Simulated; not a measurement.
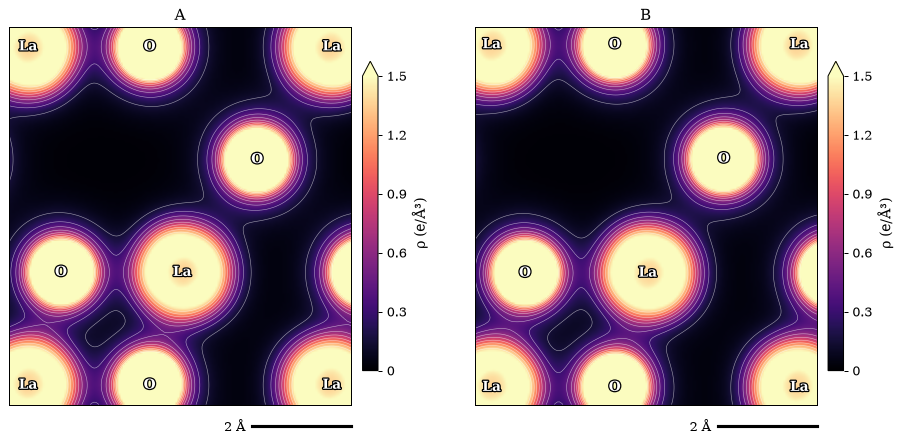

La₂O₃. The valence pseudo-density of two cells that differ in size, on the (110) plane of each (indices in the axes of the calculation cell), at one length scale and on one colour scale; one has 16.7 and the other 17.3 Å³ an atom.

All numbers below come from an electronic-structure code, Kohn-Sham DFT of a periodic cell, PBE, built-in PAW.

In a PAW calculation such maps are meaningful between the atoms, not at the nuclei.

The larger cell:

```cif
data_structure
_symmetry_space_group_name_H-M 'P 1'
_symmetry_Int_Tables_number 1
_cell_length_a 4.0079
_cell_length_b 4.0079
_cell_length_c 6.2318
_cell_angle_alpha 90.000
_cell_angle_beta 90.000
_cell_angle_gamma 120.000
_cell_volume 86.69
loop_
_atom_site_label
_atom_site_type_symbol
_atom_site_fract_x
_atom_site_fract_y
_atom_site_fract_z
_atom_site_occupancy
La1 La 0.33333 0.66667 0.24624 1
La2 La 0.66667 0.33333 0.75376 1
O1 O 0.00000 0.00000 0.00000 1
O2 O 0.33333 0.66667 0.64589 1
O3 O 0.66667 0.33333 0.35411 1
```

The smaller cell: a = 3.957 Å, b = 3.957 Å, c = 6.152 Å, α = 90.00°, β = 90.00°, γ = 120.00°.

Q: Which panel shows the smaller cell, and what does the compression change?

A: Panel A is the smaller cell, by 4 % in volume. From the larger cell to the smaller, the shortest La–O contact goes from 2.41 to 2.38 Å, and the density at its midpoint from 0.46 to 0.49 e/Å³; the pressure goes from −5 to −0.7 GPa; the Kohn–Sham gap goes from 3.8 eV to 3.8 eV.

Of two timed runs behind this (PBE single point; inputs of 5 atoms), the shorter needed 4.8 s of wall time and the longer 4.9 s, on 2 threads of Intel Xeon Platinum 8259CL (Skylake/Cascade Lake). Launch command: `dft run input.yaml --threads 2 --pin off --max-ram 5120MiB --backend cpu --events-out ev --progress --plain --runs-dir out`. The hosts were shared, so the times are rough. The program was a development build.
